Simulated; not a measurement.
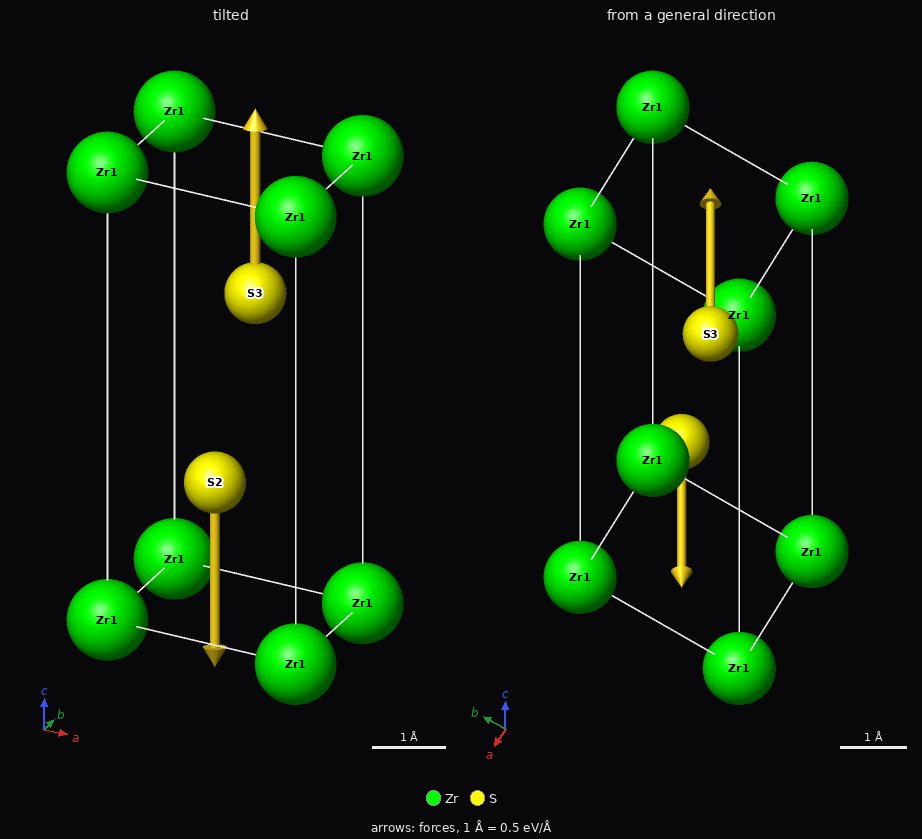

The figure gives a spheres-only picture of the atoms, viewed slightly off an axis and from a general direction. The edges of the simulation cell are marked. The arrows are the computed forces on the atoms.

System: ZrS2. The calculation used an electronic-structure code, DFT PBE+D3(BJ), scalar-relativistic, plane waves, PAW, with an energy cutoff of 420 eV, 12×12×6 k-mesh, Gaussian smearing of 0.05 eV, no spin polarisation.

**Does the picture show a structure at its energy minimum?**

No. The atoms still feel forces of up to about 1.1 eV/Å, far above a usual threshold of 0.01 to 0.03 eV/Å.

**Find the atom with the largest force.**

S2 and S3, about 1.1 eV/Å.

The initial geometry was a structure as deposited in the Crystallography Open Database. The cell was then strained or its atoms displaced on purpose. It was run through an electronic-structure code as a DFT input.

The PBE+D3(BJ) single point behind this (3 atoms in its input) took 17 s on one thread of AMD EPYC (Zen 3), with a peak memory of 0.41 GiB. The host was shared, and the program was a development build.
